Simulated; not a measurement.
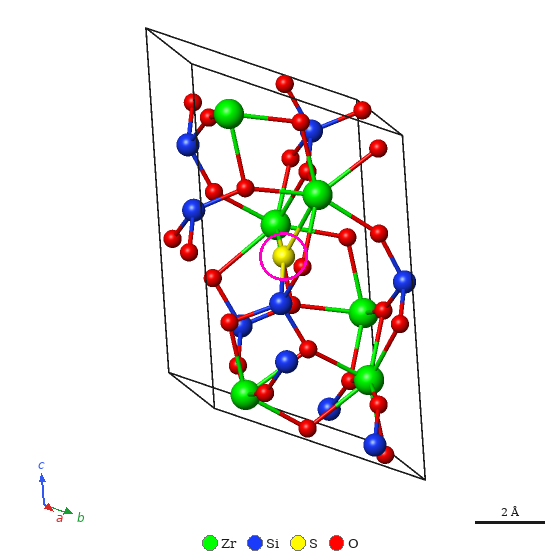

We look at a ball-and-stick model of the crystal slightly off an axis. The edges of the supercell are marked. The host is ZrSiO4, in a cell of 36 sites, and the cell is neutral. A ring marks the defect's site.

Where does the cell differ from the host, and how?

Answer. Sulfur on an oxygen site (a substitutional impurity). It is bonded to two Zr and one Si (about 2.3 to 2.5 Å to Zr, 2.0 Å to Si). Some metal-metal contacts may not be counted.

The atoms were relaxed in the host's cell with the program, DFT PBE, scalar-relativistic, plane waves, PAW.

Time and hardware: the PBE relaxation behind this (36 atoms in its input) needed 49 s on 8 threads of Arm Neoverse V1, with a peak memory of 2 GiB. The machine was shared, and the program was a development build.
